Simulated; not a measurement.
SbAs, space group R-3m:H (No. 166), a = 4.025 Å, b = 4.025 Å, c = 10.837 Å, α = 90.00°, β = 90.00°, γ = 120.00°

```csv
site,Wyckoff,x,y,z
Sb,3b,0.3333,0.6667,0.1667
As,3a,0.0000,0.0000,0.0000
```

Origin: a calculation's input that goes back to an entry of the Crystallography Open Database (an earlier step may have relaxed or displaced it).

Q: Describe the coordination of Sb.

A: SbAs6: a slightly distorted octahedron (coordination number 6, S = 0.20; next best trigonal prism, S = 15.6). Bonds: 6 × Sb–As 2.94 Å. The next neighbour, not counted, lies at 4.03 Å.

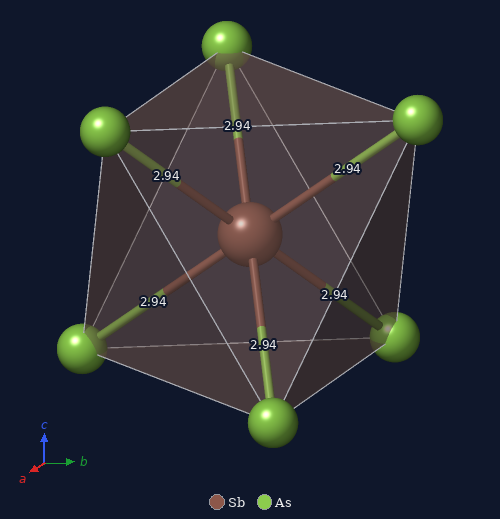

The polyhedron about Sb. Continuous shape measures are computed against ideal polyhedra (0 is ideal; above about 3 the distortion is strong).

The PBE single point behind this (16 atoms in its input) took 12 s on 4 threads (processor not recorded). The program was a development build.
